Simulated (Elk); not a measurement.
# LuHg: single-point calculation (part 1 of 2)

System: LuHg (Pm-3m, 4 atoms in the cell).
Method: DFT, PBEsol, all-electron APW+lo, core hole, Dirac cores, scalar-relativistic bands, no spin polarisation (Elk 11.2.3 (patched build)).

The structure derives from an entry of the Crystallography Open Database. It belongs to a series of runs on one base structure; here: hole of 1 electron in 4f7/2 of atom 3 (Hg).

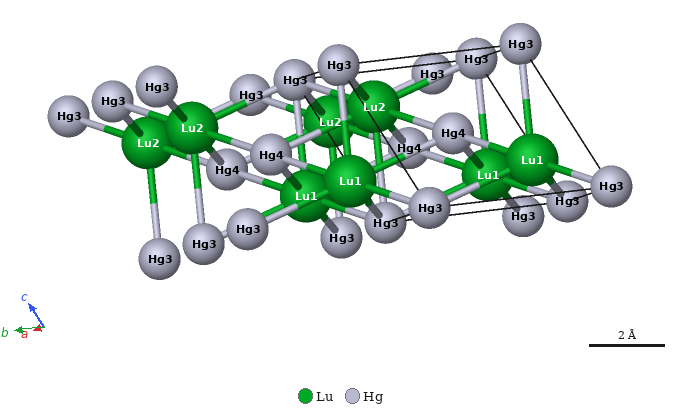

*The structure as given in the input (ball-and-stick view of the cell of the calculation, repeated 2 × 2 × 1, seen at an oblique angle; atoms are numbered from 1 in the order of the input). An atom can appear more than once, as a periodic image.*

Near neighbours in the periodic cell (some may lie outside the picture): Lu has 8 Hg at 3.12 Å; Hg has 8 Lu at 3.12 Å.

Input (elk.in)
```
tasks
  0

xctype
  22

rgkmax
  7.0

gmaxvr
  12.0

lmaxapw
  8

lmaxo
  6

lmaxi
  3

nrmtscf
  1.5

nempty
  5

epspot
  1e-06

epsengy
  1e-05

maxscl
  120

lradstp
  4

swidth
  0.003

sppath
  './'

avec
  0.00000000000 6.81624213153 6.81624213153
  6.81624213153 0.00000000000 6.81624213153
  6.81624213153 6.81624213153 0.00000000000

atoms
  3
  'Lu.in'
  2
  0.250000000000 0.250000000000 0.250000000000   0.000 0.000 0.000
  0.750000000000 0.750000000000 0.750000000000   0.000 0.000 0.000
  'Hg_h1.in'
  1
  0.000000000000 0.000000000000 0.000000000000   0.000 0.000 0.000
  'Hg.in'
  1
  0.500000000000 0.500000000000 0.500000000000   0.000 0.000 0.000

ngridk
  6 6 6
```

Machine: 1 thread of Intel Xeon @ 2.50GHz (Skylake/Cascade Lake), 32 GiB of memory available, shared host.

Launch command:
```bash
OMP_NUM_THREADS=1 elk
```

Standard output
```
┌─────────────────────────────────┐
│ Elk code version 11.2.3 started │
└─────────────────────────────────┘

Info(readinput): the functional depends on the density's gradient
 twice the muffin-tin radial points are taken where nrmtscf is not given

┌──────────────────┐
│ Current task : 0 │
└──────────────────┘

Warning(atom): maximum iterations exceeded

┌──────────────────┐
│ Elk code stopped │
└──────────────────┘
```

INFO.OUT (set-up, first and last loops)
```
┌─────────────────────────┐
│ Elk code version 11.2.3 │
└─────────────────────────┘

All units are atomic (Hartree, Bohr, etc.)

┌─────────────────────────────────────────────────┐
│ Ground-state run starting from atomic densities │
└─────────────────────────────────────────────────┘

Lattice vectors :
   0.000000000       6.816242132       6.816242132
   6.816242132       0.000000000       6.816242132
   6.816242132       6.816242132       0.000000000

Reciprocal lattice vectors :
 -0.4608980422      0.4608980422      0.4608980422
  0.4608980422     -0.4608980422      0.4608980422
  0.4608980422      0.4608980422     -0.4608980422

Unit cell volume      :    633.3809889
Brillouin zone volume :   0.3916287634

Muffin-tin inner radius fraction :   0.1000000000E-01

Nuclei treated as point charges

Species : 1 (Lu)
 parameters loaded from : Lu.in
 name : lutetium
 nuclear charge    :   -71.00000000
 electronic charge :    71.00000000
 atomic mass :    318945.3298
 muffin-tin radius :    2.800000000
 number of radial points in muffin-tin :   1049
 inner part over the whole radius :   0.9562272930E-02
 number on inner part of muffin-tin    :    757
 approximate nuclear radius :   0.9954169502E-04
 number of mesh points to nuclear radius :    406
 atomic positions (lattice), magnetic fields (Cartesian) :
  1 :   0.25000000  0.25000000  0.25000000    0.00000000  0.00000000  0.00000000
  2 :  -0.25000000 -0.25000000 -0.25000000    0.00000000  0.00000000  0.00000000

Species : 2 (Hg_h1)
 parameters loaded from : Hg_h1.in
 name : mercury
 nuclear charge    :   -80.00000000
 electronic charge :    80.00000000
 atomic mass :    365653.2015
 muffin-tin radius :    2.800000000
 number of radial points in muffin-tin :   1049
 inner part over the whole radius :   0.9404605746E-02
 number on inner part of muffin-tin    :    757
 approximate nuclear radius :   0.1038385165E-03
 number of mesh points to nuclear radius :    411
 atomic positions (lattice), magnetic fields (Cartesian) :
  1 :   0.00000000  0.00000000  0.00000000    0.00000000  0.00000000  0.00000000

Species : 3 (Hg)
 parameters loaded from : Hg.in
 name : mercury
 nuclear charge    :   -80.00000000
 electronic charge :    80.00000000
 atomic mass :    365653.2015
 muffin-tin radius :    2.800000000
 number of radial points in muffin-tin :   1049
 inner part over the whole radius :   0.9404605746E-02
 number on inner part of muffin-tin    :    757
 approximate nuclear radius :   0.1038385165E-03
 number of mesh points to nuclear radius :    411
 atomic positions (lattice), magnetic fields (Cartesian) :
  1 :   0.50000000  0.50000000  0.50000000    0.00000000  0.00000000  0.00000000

Total number of atoms per unit cell :    4
Total muffin-tin volume :    367.8092903
 ratio of muffin-tin to unit cell volume :   0.5807078153

Spin treatment :
 spin-unpolarised

Number of Bravais lattice symmetries :   48
Number of crystal symmetries         :   48
Crystal has inversion symmetry
Real symmetric eigensolver will be used

k-point grid :      6     6     6
k-point offset :    0.000000000       0.000000000       0.000000000
k-point set is reduced with full crystal symmetry group
Total number of k-points :       16

Muffin-tin radius times maximum |G+k| :    7.000000000
 using average radius
Maximum |G+k| for APW functions       :    2.500000000
Maximum (1/2)|G+k|²                   :    3.125000000
Maximum |G| for potential and density :    12.00000000
Constant for pseudocharge density :    8
 order of it for each species :   15  15  15
 order of it for pair densities of each species (exact exchange by exxq0 0: 15) :   10  10  10
Radial integration step length :    4

G-vector grid sizes :     40    40    40
Number of G-vectors :    18499

Maximum angular momentum used for
 APW functions            :    8
 outer part of muffin-tin :    6
 inner part of muffin-tin :    3

Total nuclear charge    :   -302.0000000
Total core charge       :    215.0000000
Total valence charge    :    87.00000000
Total excess charge     :    0.000000000
Total electronic charge :    302.0000000

Effective Wigner radius, rₛ :   0.7940657980

Number of empty states         :     20
Total number of valence states :     64
Total number of core states    :    216

Third-order local-orbitals added for an l without core states : T
Total number of local-orbitals :    102

Exchange-correlation functional :     22     0     0
 PBEsol, Phys. Rev. Lett. 100, 136406 (2008)
 gradient requirement :    1
 generalised gradient approximation (GGA)

Smearing type :    3
 Fermi-Dirac
Smearing width :   0.3000000000E-02
Effective electronic temperature (K) :    947.3250744

Mixing type :    3
 Broyden mixing, J. Phys. A: Math. Gen. 17, L317 (1984)

Kohn-Sham potential initialised from atomic data

┌──────────────────────────────┐
│ Self-consistent loop started │
└──────────────────────────────┘

┌─────────────────┐
│ Loop number : 1 │
└─────────────────┘

Energies :
 Fermi                       :     0.16459240479992
 sum of occupied eigenvalues :     -42106.785012169
 electron kinetic            :      77838.672714785
 core electron kinetic       :      76435.632682884
 Coulomb                     :     -144971.50315620
 Coulomb potential           :     -118207.72124043
 nuclear-nuclear             :     -6098.8903100772
 electron-nuclear            :     -159668.60115579
 Hartree                     :      20795.988309660
 Madelung                    :     -85867.642535987
 xc potential                :     -1737.7364865202
 exchange                    :     -1309.8549797979
 correlation                 :     -20.530727156970
 electron entropic           :    -0.30320509403474E-02
 total energy                :     -68463.219180425

Charges :
 core                        :    215.0000000
 valence                     :    87.00000000
 interstitial                :    5.679492277
 muffin-tins (core leakage)
  species : 1 (Lu)
   atom 1                    :    69.20979431     ( -0.4108773055E-06)
   atom 2                    :    69.20979431     ( -0.4108773055E-06)
  species : 2 (Hg_h1)
   atom 1                    :    78.96884803     (  0.4653905746E-04)
  species : 3 (Hg)
   atom 1                    :    78.93207107     (  0.7751703678E-04)
 total in muffin-tins        :    296.3205077
 total calculated charge     :    301.9990896
 total charge                :    302.0000000
 error                       :   0.9104386618E-03

┌─────────────────┐
│ Loop number : 2 │
└─────────────────┘

Energies :
 Fermi                       :     0.16553624182549
 sum of occupied eigenvalues :     -42106.907654976
 electron kinetic            :      77838.502974065
 core electron kinetic       :      76435.346971892
 Coulomb                     :     -144972.07788649
 Coulomb potential           :     -118207.24734134
 nuclear-nuclear             :     -6098.8903100772
 electron-nuclear            :     -159670.21769675
 Hartree                     :      20797.030120336
 Madelung                    :     -85868.454215824
 xc potential                :     -1738.1632877050
 exchange                    :     -1309.8830501576
 correlation                 :     -20.531048191429
 electron entropic           :    -0.30261739748610E-02
 total energy                :     -68463.992036950

Charges :
 core                        :    215.0000000
 valence                     :    87.00000000
 interstitial                :    5.673817840
 muffin-tins (core leakage)
  species : 1 (Lu)
   atom 1                    :    69.20937703     ( -0.4117146588E-06)
   atom 2                    :    69.20937703     ( -0.4117146588E-06)
  species : 2 (Hg_h1)
   atom 1                    :    78.96739690     (  0.4649341324E-04)
  species : 3 (Hg)
   atom 1                    :    78.94003120     (  0.7730005571E-04)
 total in muffin-tins        :    296.3261822
 total calculated charge     :    301.9990914
 total charge                :    302.0000000
 error                       :   0.9085813755E-03

RMS change in Kohn-Sham potential (target) :   0.1764669520     (  0.1000000000E-05)
Absolute change in total energy (target)   :   0.7728565248     (  0.1000000000E-04)

[... loops left out ...]

┌──────────────────┐
│ Loop number : 15 │
└──────────────────┘

Energies :
 Fermi                       :     0.27964000967520
 sum of occupied eigenvalues :     -42086.495022571
 electron kinetic            :      77856.938830183
 core electron kinetic       :      76438.931805375
 Coulomb                     :     -144988.30404187
 Coulomb potential           :     -118189.95340466
 nuclear-nuclear             :     -6098.8903100772
 electron-nuclear            :     -159719.93009324
 Hartree                     :      20830.516361449
 Madelung                    :     -85893.327339533
 xc potential                :     -1753.4804480890
 exchange                    :     -1310.7622857570
 correlation                 :     -20.541873400953
 electron entropic           :    -0.30159294705830E-02
 total energy                :     -68462.672386770

Charges :
 core                        :    215.0000000
 valence                     :    87.00000000
 interstitial                :    5.450688930
 muffin-tins (core leakage)
  species : 1 (Lu)
   atom 1                    :    69.22655487     ( -0.4401661755E-06)
   atom 2                    :    69.22655487     ( -0.4401661755E-06)
  species : 2 (Hg_h1)
   atom 1                    :    78.92157009     (  0.4396533632E-04)
  species : 3 (Hg)
   atom 1                    :    79.17463124     (  0.6988509050E-04)
 total in muffin-tins        :    296.5493111
 total calculated charge     :    301.9992027
 total charge                :    302.0000000
 error                       :   0.7972581363E-03
```
